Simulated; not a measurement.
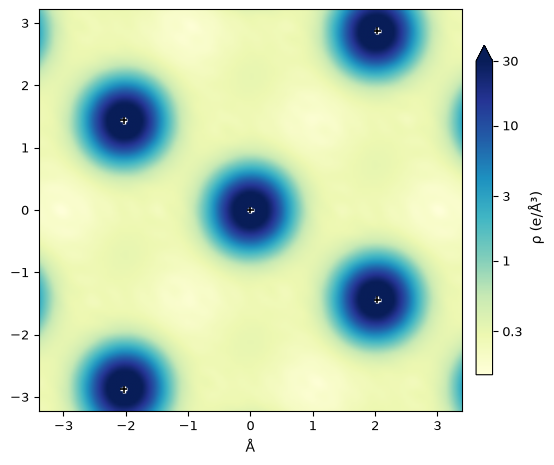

The valence pseudo-density on a plane through atoms (crosses mark nuclei in the plane).

Theory: DFT PBE, scalar-relativistic, plane waves, PAW.

Candidates:
A. InHg, a = 4.90 Å, b = 4.90 Å, c = 7.93 Å, α = 90.00°, β = 90.00°, γ = 120.00°. Space group R-3m; started from the cinnabar_154 prototype, which need not be the ambient phase; computed without spin polarisation.
B. CdTe, a = 6.62 Å, b = 6.62 Å, c = 6.62 Å, α = 90.00°, β = 90.00°, γ = 90.00°. Space group F-43m; a structure from a database of computed crystals, not necessarily the ambient phase.
C. Ni (cell with a defect), a = 6.09 Å, b = 6.09 Å, c = 6.09 Å, α = 109.47°, β = 109.47°, γ = 109.47°. Spin-polarised.

**Which candidate gave the map?**

Candidate C: Ni on the (100) plane of the calculation cell, which holds Ni. Ni–Ni (2.49 Å): the density is about 0.32 e/Å³ at the midpoint.

Time and hardware: 3 timed runs behind this (inputs of 2 to 15 atoms) took 12 s to 5.4 min of wall time each, on 1 to 4 threads of AMD EPYC (Zen 3) or Intel Xeon at 2.7 GHz. The hosts were shared with other jobs. The program was a development build.
